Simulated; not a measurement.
## Electronic structure of WS2 (slab) in real space

Input

```
crystal:
  lattice:
    - [3.1597400268, 0.0, 0.0]
    - [-1.5798700134, 2.7364151325, 0.0]
    - [0.0, 0.0, 45.207291872]
  atoms:
    - { symbol: S, position: [0.3333333333, 0.6666666667, 0.3937821141] }
    - { symbol: W, position: [0.6666666667, 0.3333333333, 0.4286413841] }
    - { symbol: S, position: [0.3333333333, 0.6666666667, 0.4635014633] }
    - { symbol: S, position: [0.8333333333, 0.6666666667, 0.5364985367] }
    - { symbol: W, position: [0.1666666667, 0.3333333333, 0.5713578066] }
    - { symbol: S, position: [0.8333333333, 0.6666666667, 0.6062178859] }
  periodic: [true, true, false]
basis:
  ecutwfc: 420
kpoints:
  mp_grid: { grid: [12, 12, 1] }
  band_path:
    path:
      - [0, 0, 0]
      - [0.5, 0, 0]
      - [0.3333333333333, 0.3333333333333, 0]
      - [0, 0, 0]
    npoints: 8
hamiltonian:
  xc: pbe
  dispersion: d3bj
scf:
  occupations: { method: gaussian, width: 0.02 }
output:
  forces: true
  stress: true
  eigenvalues: true
  write_density: true
  write_potential: true
  elf: true
  volumetric_format: npy
relax:
  adjacent_minimum: "off"
  f_tol: 0.01
  max_steps: 50
  constraints: [{ sites: [0, 3], fix: xy }]
```

Run with:

```sh
dft run input.yaml --threads 2 --pin off --max-ram 5120MiB --backend cpu --events-out ev --progress --plain --runs-dir out
```

The fields are those of the relaxed geometry.

The calculation used DFT PBE+D3(BJ), scalar-relativistic, plane waves, PAW.

Core electrons are frozen (PAW), and the valence fields are smoothed inside the atomic spheres.

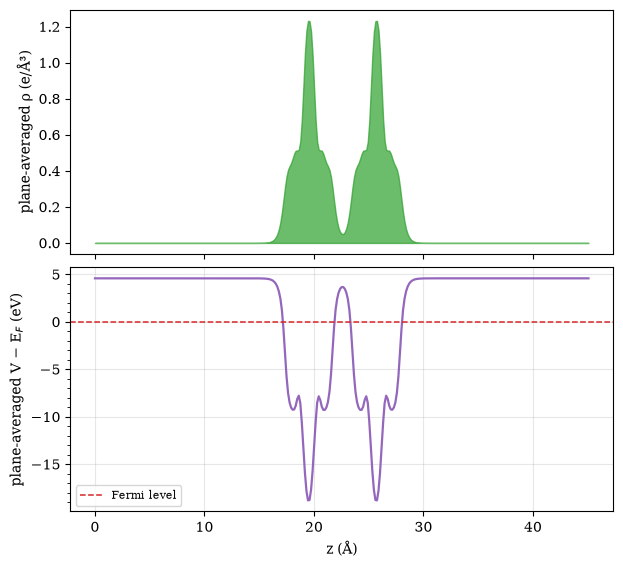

Figure 1. Plane average of the electrostatic potential (local pseudopotential plus Hartree) felt by an electron and of the valence electron density across the slab.

Question: How far above the Fermi level of the calculation is the vacuum level?

Answer: 4.6 eV. The slab has a gap, so where the Fermi level lies in it, or at its edge, is a convention, and this isn't a work function in the metallic sense.

Question: How thick is the slab, and how wide the vacuum?

Answer: The outermost nuclei are 9.3 Å apart, in 6 atomic planes; the rest of the cell's height, 35.9 Å, is vacuum.

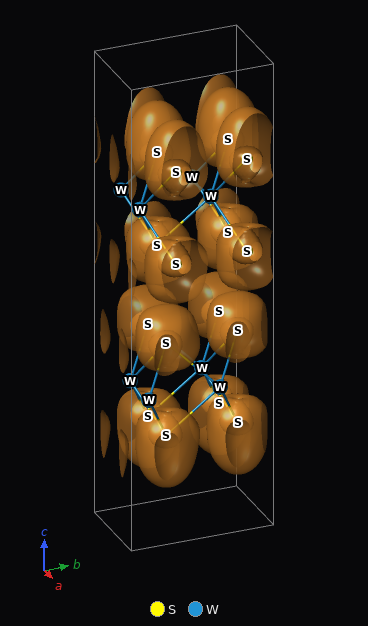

Figure 2. Isosurface of the ELF at 0.7 (orange), seen slightly off an axis. Only the valence region is drawn (cores and ρ < 0.01 e/Å³ removed). Sticks mark near contacts.

Question: Describe the localisation domains.

Answer: At this value the surface marks out four regions wrapped around S (the valence shell of each), counted in one cell of 6 atoms. Counts are for one cell; the picture repeats the cell along the surface.


W–S (2.41 Å): the ELF peaks at about 0.85 in the valence shell of S, 0.8 Å from its nucleus, and is about 0.50 at the midpoint.

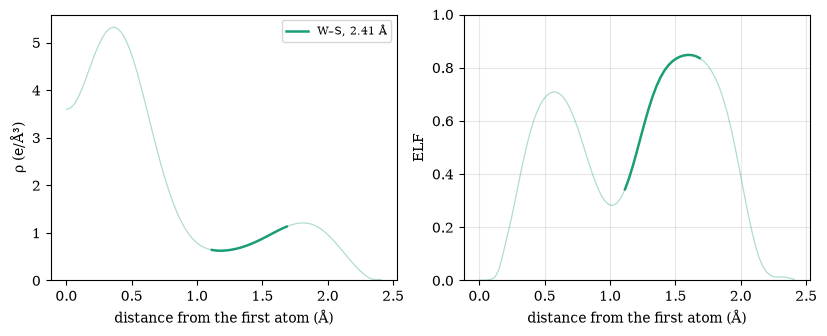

Figure 3. Valence charge density (pseudo) and ELF along straight lines between neighbouring atoms. Thin, pale parts lie inside the atomic spheres.

Question: What can be read from the curves?

Answer: W–S (2.41 Å): ρ is about 0.63 e/Å³ halfway; the ELF peaks at about 0.85 in the valence shell of S, 0.8 Å from its nucleus, and is about 0.50 at the midpoint.

Run time: the PBE+D3(BJ) relaxation behind this (6 atoms in its input) took 3.2 min on 2 threads of Arm Neoverse V1, with a peak memory of 0.83 GiB. The host was shared, and the program was a development build.
